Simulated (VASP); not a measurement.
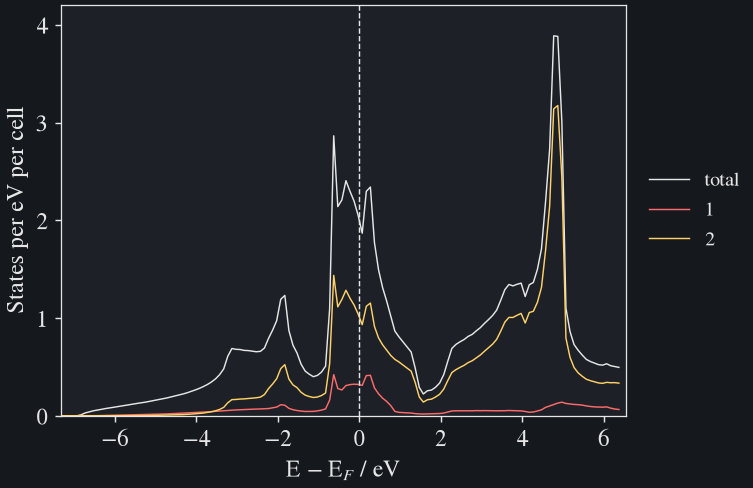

Density of states. Energies are counted from the Fermi level. The partial curves are projected inside the PAW spheres; the rest of the total lies in parts that aren't drawn and between the spheres.

Calculation on bcc Hf, space group Im-3m (No. 229), 1 atom in the primitive cell; cubic a = 3.610 Å.

Computed with VASP: PBE, VASP PAW PBE potentials, release 64 (Hf_pv), no spin polarisation, no spin-orbit coupling, 16×16×16 k mesh in the self-consistent step, 520 eV cutoff, Fermi-Dirac smearing of 0.08 eV.

> Assign each number in the legend. The candidates: Hf d, Hf p.

1 is Hf p; 2 is Hf d.

> Metal or insulator, and how many states lie at the Fermi level?

It is a metal. The density of states at the Fermi level is about 2.1 per eV and cell (mean within 0.25 eV).

The density of states was taken on a 24×24×24 mesh with the tetrahedron method. Spin-orbit coupling is left out, which matters for Hf. This isn't the form of Hf at room conditions, which is hcp.

Run time: the VASP run behind this took 26 s of wall time on one MPI rank of Intel Xeon 6975P-C (Granite Rapids). Command: `mpirun -np 1 vasp_std > vasp.out`. The host was shared, so the time is rough.
